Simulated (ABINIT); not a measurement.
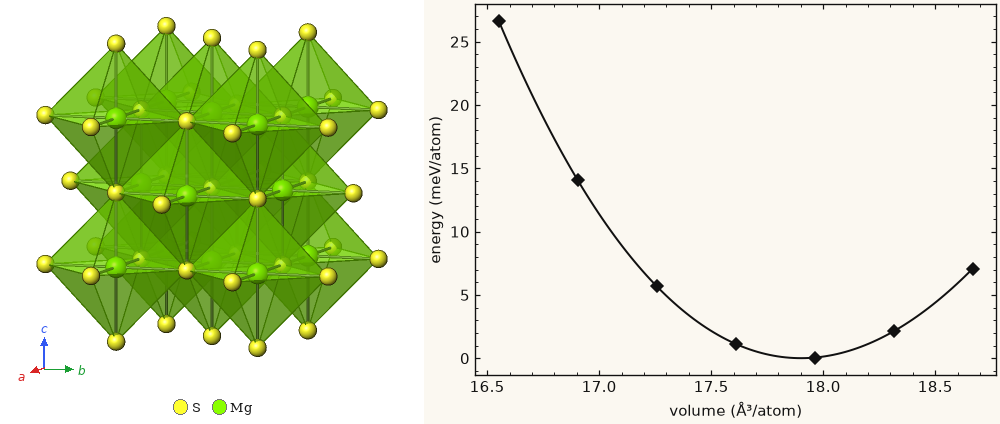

Plotted: energy against volume for MgS, space group Fm-3m (No. 225). The conventional cell is drawn beside the plot.

The given structure:
```yaml
crystal:
  lattice:
    - [0.00000, 2.60165, 2.60165]
    - [2.60165, 0.00000, 2.60165]
    - [2.60165, 2.60165, 0.00000]
  atoms:
    - { symbol: S, position: [0.50000, 0.50000, 0.50000] }
    - { symbol: Mg, position: [0.00000, 0.00000, 0.00000] }
```

Computed with ABINIT 10.8.3: plane-wave DFT, no spin polarisation; energies at scaled volumes of the given cell, shape and fractions fixed, counted from the fit's minimum, third-order Birch-Murnaghan fit. Level: PBE.

- k mesh: 9×9×9
- occupations: Fermi–Dirac
- smearing width: 0.05 eV
- potentials: JTH PAW PBE v2.0
- wave cutoff: 544.2 eV
- program settings: ecut fine grid 1088.46 eV

This calculation gives: equilibrium volume 17.90 Å³/atom and bulk modulus 74.0 GPa.

Now Mg is replaced by Cd on all its sites, which gives CdS in the same structure. The second calculation uses wave cutoff 598.6505 eV and k mesh 8×8×8. Predict the effect.

The equilibrium volume rises from 17.90 to 20.75 Å³/atom (+16 %) and the bulk modulus falls from 74.0 to 71.9 GPa (−2.8 %).

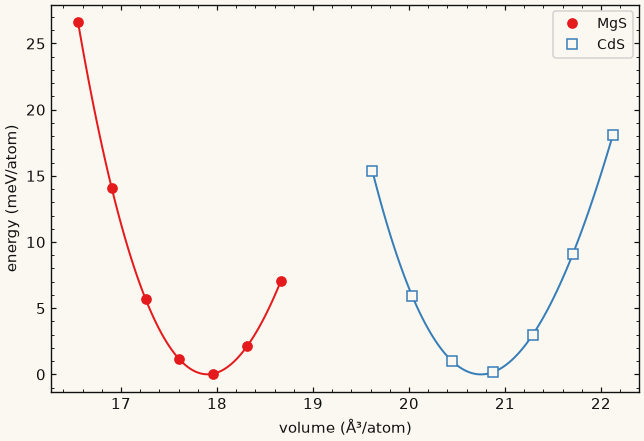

The two results together.

For both, limits of the calculation: pressures at fixed basis lie under the slope of the energies.

V0 and the bulk modulus come from third-order Birch–Murnaghan fits.

Of two timed runs behind this (PBE equation of state; inputs of 2 atoms), the shorter took 80 s of wall time and the longer 2 min, on one thread of Arm Neoverse V1. Launch command: `abinit run.abi > log 2>&1`. The hosts were shared, so the times are rough.
